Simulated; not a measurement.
# CoGe (P2_13): a series of runs

One crystal, CoGe, is run at these levels: PBEsol; tasks: single point.

Program: an electronic-structure code. These are calculated values, not measurements. Logs are shortened: lines on timing, memory, paths and dates and some standing lists are left out, and cuts for length are marked.

## Step 1: The crystal as given

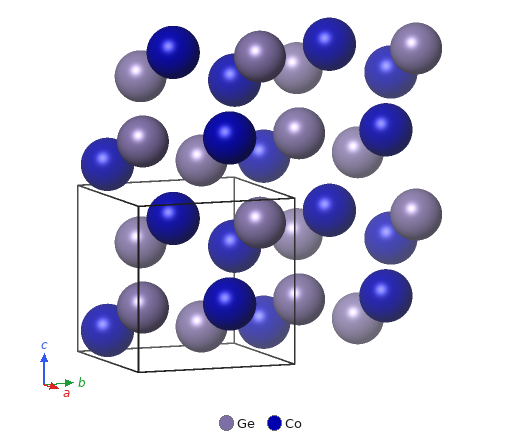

The structure, seen slightly off an axis (germanium purple, cobalt blue).

The cell is a database's computed one.

## Step 2: Single point, PBEsol, collinear spin, ferromagnetic start

The input, input.yaml:

```yaml
crystal:
  lattice:
    - [4.57947466, 0.0, 0.0]
    - [0.0, 4.57947466, 0.0]
    - [0.0, 0.0, 4.57947466]
  atoms:
    - { symbol: Ge, position: [0.16019179, 0.33980821, 0.66019179] }
    - { symbol: Ge, position: [0.33980821, 0.66019179, 0.16019179] }
    - { symbol: Ge, position: [0.66019179, 0.16019179, 0.33980821] }
    - { symbol: Ge, position: [0.83980821, 0.83980821, 0.83980821] }
    - { symbol: Co, position: [0.86316938, 0.63683062, 0.36316938], spin: 1.5 }
    - { symbol: Co, position: [0.63683062, 0.36316938, 0.86316938], spin: 1.5 }
    - { symbol: Co, position: [0.36316938, 0.86316938, 0.63683062], spin: 1.5 }
    - { symbol: Co, position: [0.13683062, 0.13683062, 0.13683062], spin: 1.5 }
hamiltonian:
  xc: pbesol
  pseudopotentials: { kind: paw }
magnetization:
  spin_polarized: true
  initial_magnetization: 6.0
  spin_locking: { lock_magnetization: hard }
kpoints:
  mp_grid: { grid: [5, 5, 5] }
scf:
  occupations: { method: fermi_dirac, width: 0.05 }
  lower_state_search: "off"
output:
  forces: true
  stress: true
  eigenvalues: true
```

Potentials or basis: built-in PAW.

Started as:

```console
dft run input.yaml --threads 4 --pin off --max-ram 11264MiB --backend cpu --events-out ev --progress --plain --runs-dir out
```

Standard output:

```text
Warning: output.stress: scf.convergence.dr2_threshold = 1e-7 eV (the SCF's general default) is looser than the 8e-10 eV advised for a printed stress (1e-10 eV for each atom of the cell: 8). What an SCF threshold leaves in a stress goes as its square root, and in the free energy as the threshold itself, and one threshold admits the most on a small cell: of the crystals measured, under no hybrid functional and no lock of the moments, on runs that ended without the residual-converged pass, on stresses that held no estimate of that error, the worst erred by over 100 MPa in a component at 1e-7 eV an atom and by under 5 at 1e-10. Set scf.convergence.dr2_threshold to 8e-10 eV or tighter. The threshold is an SCF's pass mark: one that does not reach it within its budget of iterations ends unconverged, or closes short of it on a stop that the run arms, and scf.convergence.dr2_threshold's page says what that costs each kind of run
Warning: RAYON_NUM_THREADS=4 ignored (pool sized by the plan → 4); use --threads N
Engine: dft, aarch64-unknown-linux-gnu
Pseudopotentials: kind: paw
Pseudopotential: Ge, paw, valence charge 14, recommended cutoff 420 eV (normal), Ge.paw
Pseudopotential: Co, paw, valence charge 17, recommended cutoff 420 eV (normal), Co.paw
Functional definition: PBEsol
  exchange = pbesol_x
  correlation = pbesol_c
Crystal: 8 atoms, lattice volume = 96.039 Å³
Basis set: ecut = 420 eV, 1863 PW (Γ), exchange–correlation on 64×64×64 points (8 copies of the dense FFT grid, shifted against one another)
Bands: 78, of which v1, the nominal top of the filled ones, is band 62 counted from 1 (61 counted from 0)
Symmetry: 12 space group operations
Space group: P213 (ITA 198), of the structure as read, at distance tolerance 4.6e-5 Å
Magnetic group: BNS 198.9 (UNI 1511), of the structure as read, at distance tolerance 4.6e-5 Å
k-points: 11 of 125 (time reversal used)
Non-local potential: Ge, projectors of the file, l = 0: 2, l = 1: 2, l = 2: 3, l = 3: 1
Non-local potential: Co, projectors of the file, l = 0: 3, l = 1: 2, l = 2: 3, l = 3: 1
PAW form: soft (Blöchl's): semilocal exchange-correlation on the pseudo side does not see the compensation charge
PAW frozen core: Ge, regenerated for the run's functional, and the local potential with it (the file was generated under x = pbe(κ = 0.804, μ = 0.2195149727645171), c = pbe(β = 0.06672455060314922))
PAW frozen core: Co, regenerated for the run's functional, and the local potential with it (the file was generated under x = pbe(κ = 0.804, μ = 0.2195149727645171), c = pbe(β = 0.06672455060314922))
PAW one-centre angular grid: Ge, 590 points (default); XC on 64 Gauss nodes
PAW one-centre angular grid: Co, 590 points (default); XC on 64 Gauss nodes
Initial density: superposition of atomic densities (chi_scale 0.1, normalization cell)
Starting moments: Σ|m| = 6 μB on 4 of 8 sites
Initial wavefunctions: pseudopotential atomic-orbital guess
Functional: x = pbesol(κ = 0.804, μ = 0.12345679012345678), c = pbesol(β = 0.046)
SCF iter   1: F=—  HF=-37387.439112 eV  |F-HF|=—  |Δ(HF+E_count)|=         —  Δρ=4.63e-2 (↑4.28e-2 ↓4.63e-2)  dr2=8.30e0  dr2_m=1.46e-1  M=6.000 μB ∫|m|=6.021 μB  β_m=0.30  ethr=3.10e-3  ⟨swp⟩=6.0  Hψ=5513  notcnv=0  defer=6
preconditioner: auto → Kerker (q_TF=auto, 2.847 Å⁻¹)  [metal: Δε(μ)=0.022 eV  Ē_g=16.952 eV  σ=0.050 eV  W_gap=0.11  n_scr=32 (ndim 8)  ℏωp=36.3 eV  f_vac=0.000  D(μ)=7.17/eV (n_scr^D=80)]
spin=Collinear: Kerker preconditioning applied to the charge; magnetization (m = ρ↑ − ρ↓) channel mixes plain (no charge-response kernel on spin).
SCF iter   2: F=—  HF=-37386.532618 eV  |F-HF|=—  |Δ(HF+E_count)|=   9.06e-1  Δρ=2.85e-2 (↑1.52e-2 ↓2.85e-2)  dr2=1.39e0  dr2_m=1.16e-1  M=6.000 μB ∫|m|=6.050 μB  β_m=0.33  ethr=3.10e-3  ⟨swp⟩=2.0  Hψ=2517  notcnv=0  defer=139
SCF iter   3: F=—  HF=-37386.335371 eV  |F-HF|=—  |Δ(HF+E_count)|=   1.97e-1  Δρ=1.78e-2 (↑1.18e-2 ↓1.78e-2)  dr2=9.16e-1  dr2_m=5.63e-2  M=6.000 μB ∫|m|=6.066 μB  β_m=0.45  ethr=1.12e-3  ⟨swp⟩=2.0  Hψ=1825  notcnv=0  defer=139
SCF iter   4: F=—  HF=-37386.112722 eV  |F-HF|=—  |Δ(HF+E_count)|=   2.23e-1  Δρ=8.39e-3 (↑3.84e-3 ↓8.39e-3)  dr2=8.88e-2  dr2_m=7.41e-3  M=6.000 μB ∫|m|=6.130 μB  β_m=0.64  ethr=7.39e-4  ⟨swp⟩=2.0  Hψ=2359  notcnv=0  defer=139
SCF iter   5: F=—  HF=-37386.096627 eV  |F-HF|=—  |Δ(HF+E_count)|=   1.61e-2  Δρ=3.87e-3 (↑1.64e-3 ↓3.87e-3)  dr2=2.01e-2  dr2_m=1.27e-3  M=6.000 μB ∫|m|=6.155 μB  β_m=0.70  ethr=7.16e-5  ⟨swp⟩=2.2  Hψ=2812  notcnv=0  defer=130
SCF iter   6: F=—  HF=-37386.092878 eV  |F-HF|=—  |Δ(HF+E_count)|=   3.75e-3  Δρ=7.07e-4 (↑7.07e-4 ↓3.10e-4)  dr2=4.18e-4  dr2_m=4.76e-5  M=6.000 μB ∫|m|=6.156 μB  β_m=0.85  ethr=1.62e-5  ⟨swp⟩=3.0  Hψ=3031  notcnv=0  defer=130
SCF iter   7: F=—  HF=-37386.093281 eV  |F-HF|=—  |Δ(HF+E_count)|=   4.03e-4  Δρ=6.45e-4 (↑6.43e-4 ↓6.45e-4)  dr2=9.46e-4  dr2_m=9.20e-7  M=6.000 μB ∫|m|=6.156 μB  β_m=0.85  ethr=3.37e-7  ⟨swp⟩=2.0  Hψ=2970  notcnv=0  defer=130
SCF iter   8: F=—  HF=-37386.093166 eV  |F-HF|=—  |Δ(HF+E_count)|=   1.15e-4  Δρ=4.57e-5 (↑3.23e-5 ↓4.57e-5)  dr2=3.85e-6  dr2_m=2.13e-7  M=6.000 μB ∫|m|=6.157 μB  β_m=0.89  ethr=3.37e-7  ⟨swp⟩=2.0  Hψ=2005  notcnv=0  defer=130
SCF iter   9: F=—  HF=-37386.093185 eV  |F-HF|=—  |Δ(HF+E_count)|=   1.83e-5  Δρ=3.16e-5 (↑3.09e-5 ↓3.16e-5)  dr2=2.16e-6  dr2_m=4.10e-9  M=6.000 μB ∫|m|=6.157 μB  β_m=0.95  ethr=3.11e-9  ⟨swp⟩=2.0  Hψ=2916  notcnv=0  defer=130
SCF iter  10: F=—  HF=-37386.093185 eV  |F-HF|=—  |Δ(HF+E_count)|=   2.60e-7  Δρ=1.52e-5 (↑1.03e-5 ↓1.52e-5)  dr2=3.87e-7  dr2_m=5.59e-9  M=6.000 μB ∫|m|=6.157 μB  β_m=0.97  ethr=1.74e-9  ⟨swp⟩=2.5  Hψ=2568  notcnv=0  defer=130
SCF iter  11: F=-37386.093184 eV  HF=-37386.093184 eV  |F-HF|=2.38e-8  |Δ(HF+E_count)|=   4.25e-8  Δρ=3.97e-6 (↑2.81e-6 ↓3.97e-6)  dr2=2.93e-8  dr2_m=3.61e-10  M=6.000 μB ∫|m|=6.157 μB  ethr=8.06e-11  ⟨swp⟩=8.4  Hψ=6174  notcnv=0
SCF 1 converged in 11 iterations: F = -37386.093184 eV  dr2 = 2.93e-8
SCF converged after 11 iterations
Stability checked in part: among states of this total moment the steps that led to this state did not find it unstable. No probe was made; neither looks for a lower state of another moment (fixed_total_moment; see scf.lower_state_search)
Magnetization: 6.0000 μB (65.0000 up, 59.0000 down)
Absolute magnetization: 6.1291 μB (∫|ρ↑−ρ↓|, with the PAW one-centre terms)
Spin contamination: 0.0711 ħ² per cell (⟨S²⟩ above its minimum at these occupations)
Per-site moments (μB) at R_I (Å): [(0.06433907249899025, 0.9718281127797617), (0.06433907249899005, 0.9718281127797617), (0.06433907249899029, 0.9718281127797617), (0.06433907249899015, 0.9718281127797612), (1.38451276227542, 0.9718281127797617), (1.3845127622754199, 0.9718281127797617), (1.3845127622754212, 0.9718281127797617), (1.3845127622754207, 0.9718281127797612)]
Free energy (F): -37386.093184 eV
Harris-Foulkes:  -37386.093184 eV  (|F-HF|=2.38e-8)
Internal energy: -37386.027310 eV  (E = F + TS)
E sigma→0 (E₀):  -37386.060247 eV
Entropy (-TS):   -0.065875 eV (-8.234 meV/atom)
Fermi energy:    18.125095 (↑ 18.978796, ↓ 17.271394) eV
--- Per-component energies (eV) ---
  E_band       = -1135.124730
  E_kinetic    = 2280.271764
  E_local      = -19296.913444  (includes V_loc(G=0)·N_el)
  E_nonlocal   = 3528.029445
  E_hartree    = 8332.873587
  E_xc         = -939.463096
  E_vxc        = -1088.369203  (∫ρ·V_xc dr)
  E_paw        = -13860.626664  (= ΣΔE_a)
  E_vpaw       = -3223.867433  (= ΣTr[D̂ρ^β])
  E_aug_tail   = 0.001094  (compensation charges beyond the density's cutoff)
  E_ewald      = -17434.625417
  E_core_change = 4.425422  (= ΣΔE_core)
  E_smearing   = -0.065875  (= −TS)
  E_closure    = -0.000000  (closes the sum)
  Σ components = -37386.093184   (vs F -37386.093184, Δ=0.00e0)
--- Forces (eV/Å), atoms counted from 1 ---
  atom   1  Ge    -0.17930372     0.17930372    -0.17930372
  atom   2  Ge     0.17930372    -0.17930372    -0.17930372
  atom   3  Ge    -0.17930372    -0.17930372     0.17930372
  atom   4  Ge     0.17930372     0.17930372     0.17930372
  atom   5  Co    -0.13642447     0.13642447    -0.13642447
  atom   6  Co     0.13642447    -0.13642447    -0.13642447
  atom   7  Co    -0.13642447    -0.13642447     0.13642447
  atom   8  Co     0.13642447     0.13642447     0.13642447
  max |Σ_I F_I| component: 2.78e-16 eV/Å
--- Stress (GPa, compression-positive) ---
       11.679263       0.000000      -0.000000
        0.000000      11.679263       0.000000
       -0.000000       0.000000      11.679263
  P = ⅓ Tr σ = 11.6793 GPa (116.793 kbar)
--- Band table (eV; the first three rows and the last of 22) ---
  k-point 0 ↑: bands = ["-77.8560", "-77.8486", "-77.8486", "-77.8486", "-41.3966", "-41.3966", "-41.3966", "-41.3693", "-41.2637", "-41.2637", "-41.2637", "-41.2382", "-41.2382", "-41.2284", "-41.2284", "-41.2284", "-6.8410", "-6.8410", "-6.8410", "-6.8017", "-6.8017", "-6.8017", "-6.7800", "-6.7800", "-6.7800", "-6.7605", "-6.7542", "-6.7542", "-6.7259", "-6.7259", "-6.7259", "-6.6967", "-6.6967", "-6.6932", "-6.6932", "-6.6932", "3.7366", "8.9455", "8.9455", "8.9455", "12.2074", "12.2074", "12.2074", "13.7687", "13.7687", "13.7687", "14.0160", "14.1732", "14.1732", "14.3107", "14.3107", "14.3107", "15.0110", "15.0110", "15.0110", "16.0654", "16.0654", "16.0654", "16.0738", "16.0738", "16.6084", "16.6084", "16.6084", "19.1457", "19.1457", "19.1457", "20.0277", "20.0277", "20.8055", "20.8055", "20.8055", "22.2232", "23.6570", "23.6570", "23.6570", "26.4867", "26.5897", "26.5897"]
  k-point 1 ↑: bands = ["-77.8554", "-77.8501", "-77.8484", "-77.8478", "-41.3999", "-41.3974", "-41.3908", "-41.3712", "-41.2696", "-41.2661", "-41.2551", "-41.2377", "-41.2358", "-41.2306", "-41.2305", "-41.2275", "-6.8439", "-6.8385", "-6.8380", "-6.8039", "-6.8038", "-6.7955", "-6.7898", "-6.7745", "-6.7680", "-6.7668", "-6.7567", "-6.7470", "-6.7354", "-6.7302", "-6.7239", "-6.7074", "-6.7056", "-6.7008", "-6.6809", "-6.6783", "4.0187", "7.6547", "9.1236", "9.7389", "11.6242", "12.3758", "12.9051", "13.1113", "13.2528", "13.9185", "14.2349", "14.2918", "14.3143", "14.3681", "14.4644", "14.4711", "14.8689", "15.0074", "15.2369", "15.7953", "15.8910", "16.0082", "16.0930", "16.1243", "16.5032", "16.5055", "17.4800", "18.2555", "18.5395", "18.9486", "19.1370", "20.4796", "21.1637", "21.1749", "21.6162", "22.8151", "23.1763", "24.7580", "24.7759", "25.1455", "25.1971", "25.8046"]
  k-point 2 ↑: bands = ["-77.8540", "-77.8521", "-77.8480", "-77.8477", "-41.4004", "-41.3991", "-41.3836", "-41.3764", "-41.2717", "-41.2700", "-41.2457", "-41.2380", "-41.2344", "-41.2330", "-41.2315", "-41.2284", "-6.8407", "-6.8358", "-6.8311", "-6.8188", "-6.8044", "-6.7930", "-6.7854", "-6.7835", "-6.7607", "-6.7607", "-6.7544", "-6.7416", "-6.7390", "-6.7321", "-6.7237", "-6.7186", "-6.7145", "-6.7132", "-6.6701", "-6.6690", "4.8442", "6.1310", "9.5913", "10.0101", "11.6793", "12.3119", "12.5805", "12.7482", "13.7335", "13.7597", "14.2256", "14.3329", "14.3569", "14.4048", "14.4870", "14.6145", "14.8699", "15.1233", "15.2372", "15.4231", "15.8429", "15.9043", "15.9948", "16.1351", "16.3170", "16.4680", "17.8248", "17.9633", "17.9984", "18.1053", "20.2068", "21.1312", "21.6658", "21.6700", "22.1816", "22.4781", "22.7713", "23.6856", "23.9431", "25.6250", "25.9247", "27.2181"]
  k-point 10 ↓: bands = ["-76.2242", "-76.2238", "-76.2221", "-76.2218", "-39.7799", "-39.7785", "-39.7730", "-39.7711", "-39.6928", "-39.6908", "-39.6832", "-39.6807", "-39.6540", "-39.6532", "-39.6500", "-39.6495", "-6.8012", "-6.7988", "-6.7968", "-6.7954", "-6.7844", "-6.7807", "-6.7726", "-6.7674", "-6.7312", "-6.7310", "-6.7246", "-6.7226", "-6.7095", "-6.7028", "-6.6980", "-6.6888", "-6.6864", "-6.6757", "-6.6744", "-6.6640", "6.9245", "7.4751", "8.1180", "8.5468", "10.5966", "11.0019", "11.8303", "12.2369", "15.0057", "15.0916", "15.2109", "15.3214", "15.4343", "15.5485", "15.5815", "15.7029", "16.5790", "16.7321", "16.7524", "16.8194", "16.8772", "16.9691", "16.9852", "17.0760", "17.8460", "17.8967", "18.1875", "18.2670", "20.8750", "21.3646", "22.1790", "22.9914", "23.0998", "23.2412", "23.6655", "24.0238", "24.5842", "25.3676", "26.0846", "26.1181", "27.2368", "27.8567"]
```

It took 5.2 s on 4 threads of Arm Neoverse V2, shared host; peak memory 0.49 GiB.

Results:

```yaml
Free_energy: -37386.0932 eV
Pressure: 11.7 GPa
Largest_force: 0.311 eV/Å
Net_moment: 6.00 μB per cell
Absolute_moment: 6.13 μB per cell
Site_moments: Ge +0.06; Co +1.38 μB
```

Forces on the atoms (eV/Å):
```
Ge  -0.179  0.179 -0.179
Ge   0.179 -0.179 -0.179
Ge  -0.179 -0.179  0.179
Ge   0.179  0.179  0.179
Co  -0.136  0.136 -0.136
Co   0.136 -0.136 -0.136
Co  -0.136 -0.136  0.136
Co   0.136  0.136  0.136
```

Caveat: the total moment is fixed, so each spin has its own Fermi level; the PAW data sets come from PBE, with cores solved anew for the run's functional, which leaves a small shift of forces and pressure; the thresholds are loose for stress.

## Step 3: Single point, PBEsol, collinear spin, ferromagnetic start

The input, input.yaml:

```yaml
crystal:
  lattice:
    - [4.57947466, 0.0, 0.0]
    - [0.0, 4.57947466, 0.0]
    - [0.0, 0.0, 4.57947466]
  atoms:
    - { symbol: Ge, position: [0.16019179, 0.33980821, 0.66019179] }
    - { symbol: Ge, position: [0.33980821, 0.66019179, 0.16019179] }
    - { symbol: Ge, position: [0.66019179, 0.16019179, 0.33980821] }
    - { symbol: Ge, position: [0.83980821, 0.83980821, 0.83980821] }
    - { symbol: Co, position: [0.86316938, 0.63683062, 0.36316938], spin: 2.0 }
    - { symbol: Co, position: [0.63683062, 0.36316938, 0.86316938], spin: 2.0 }
    - { symbol: Co, position: [0.36316938, 0.86316938, 0.63683062], spin: 2.0 }
    - { symbol: Co, position: [0.13683062, 0.13683062, 0.13683062], spin: 2.0 }
hamiltonian:
  xc: pbesol
  pseudopotentials: { kind: paw }
magnetization:
  spin_polarized: true
  initial_magnetization: 8.0
  spin_locking: { lock_magnetization: hard }
kpoints:
  mp_grid: { grid: [5, 5, 5] }
scf:
  occupations: { method: fermi_dirac, width: 0.05 }
  lower_state_search: "off"
output:
  forces: true
  stress: true
  eigenvalues: true
```

Potentials or basis: built-in PAW.

Started as:

```console
dft run input.yaml --threads 4 --pin off --max-ram 11264MiB --backend cpu --events-out ev --progress --plain --runs-dir out
```

Run time: 4.9 s. Hardware: 4 threads of Arm Neoverse V2, shared host; peak memory 0.49 GiB.

It converged, with:

* Free energy: -37384.1850 eV
* Pressure: 19.3 GPa
* Largest force: 0.555 eV/Å
* Net moment: 8.00 μB per cell
* Absolute moment: 8.06 μB per cell
* Site moments: Ge +0.13; Co +1.74 μB

Forces in eV/Å, atoms in the order of the input:
```
Ge  -0.320  0.320 -0.320
Ge   0.320 -0.320 -0.320
Ge  -0.320 -0.320  0.320
Ge   0.320  0.320  0.320
Co  -0.240  0.240 -0.240
Co   0.240 -0.240 -0.240
Co  -0.240 -0.240  0.240
Co   0.240  0.240  0.240
```

Caveat: the total moment is fixed, so each spin has its own Fermi level; the PAW data sets come from PBE, with cores solved anew for the run's functional, which leaves a small shift of forces and pressure; the thresholds are loose for stress.
